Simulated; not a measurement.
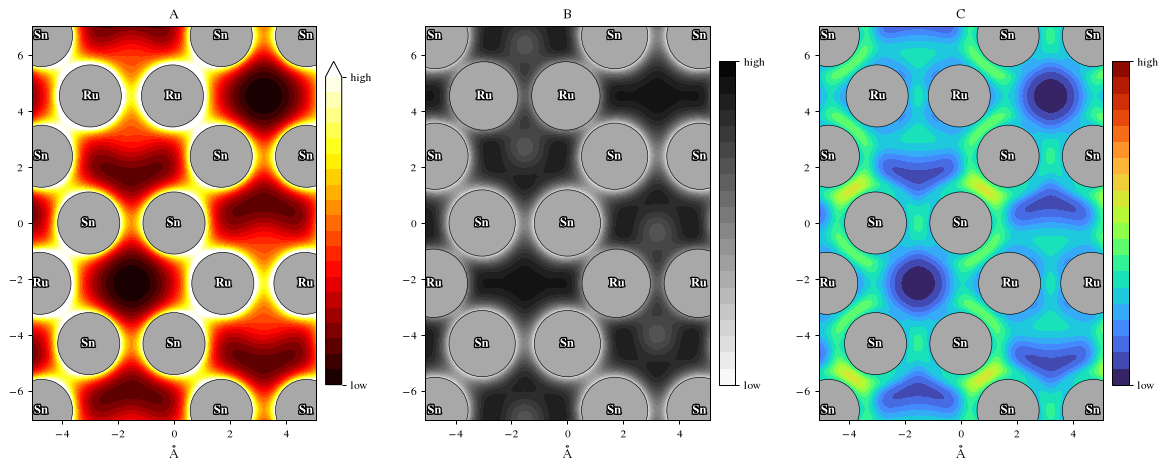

Sn$_{7}$Ru$_{3}$: 3 fields on the (101̄) plane of the conventional cell, with unlabelled colour scales. Grey discs cover the atomic cores.

Space group Im-3m; a structure from a database of computed crystals, not necessarily the ambient phase; started from the database_229 prototype, which need not be the ambient phase; computed without spin polarisation.

The calculation used DFT PBE, scalar-relativistic, plane waves, PAW.

Match the panels to the quantities (electron localisation function, electrostatic potential energy of an electron and valence pseudo-density).

Answer. Panel A: valence pseudo-density. Panel B: electrostatic potential energy of an electron (low next to the atoms, rising into the space between them). Panel C: electron localisation function. From the grid: Sn–Ru (2.77 Å): ρ is about 0.36 e/Å³ halfway; the ELF is about 0.40 at the midpoint; no localised pair shows between them. Sn–Sn (2.92 Å): ρ is about 0.29 e/Å³ halfway; the ELF reaches about 0.55 near the midpoint.

Time and hardware: the PBE cell relaxation behind this (20 atoms in its input) took 5.2 min on one thread of Intel Xeon 6975P-C (Granite Rapids), with a peak memory of 1.3 GiB. The host was shared with other jobs. The program was a development build.
